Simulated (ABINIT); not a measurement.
System: NbW (space group Cmmm).

Calculation (ABINIT 10.8.3): plane-wave DFT, no spin polarisation; energies at scaled volumes of the given cell, shape and fractions fixed, counted from the fit's minimum, third-order Birch-Murnaghan fit. All runs: no spin polarisation.

k mesh 10×10×6; occupations Fermi–Dirac; smearing width 0.05 eV.

Settings that differ: PBEsol: wave cutoff 1120 eV, potentials PseudoDojo-NC-SR-PBEsol-v0.4.1-standard; PBE: wave cutoff 435 eV, potentials JTH-PAW-PBE-v2.0.

What does the calculation give for the energy against volume, with one curve for each functional? The cases: PBEsol; PBE.

The fitted equilibrium volumes, smallest first, are PBEsol 16.447, PBE 16.957 Å³/atom. The fitted bulk moduli, smallest first, are PBE 233.0, PBEsol 250.1 GPa.

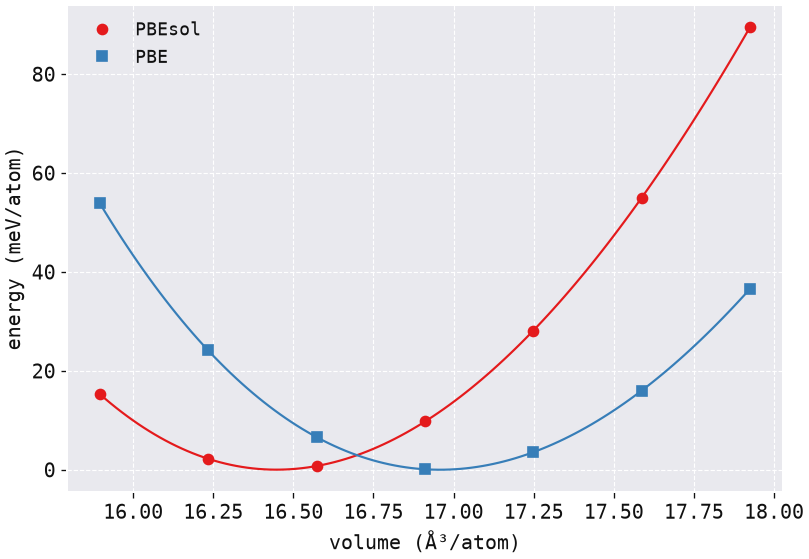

Note: pressures at fixed basis lie under the slope of the energies; shape and atomic fractions are frozen while scaling, which makes layered, chain and framework solids too stiff.

Wall time of the runs with 2 atoms in the input: PBE equation of state, 3.8 min on one thread of Arm Neoverse V2; PBEsol equation of state, 23 min on one thread of Arm Neoverse V1. Launch command: `abinit run.abi > log 2>&1`. Each time covers all that its run computed. The hosts were shared with other jobs.
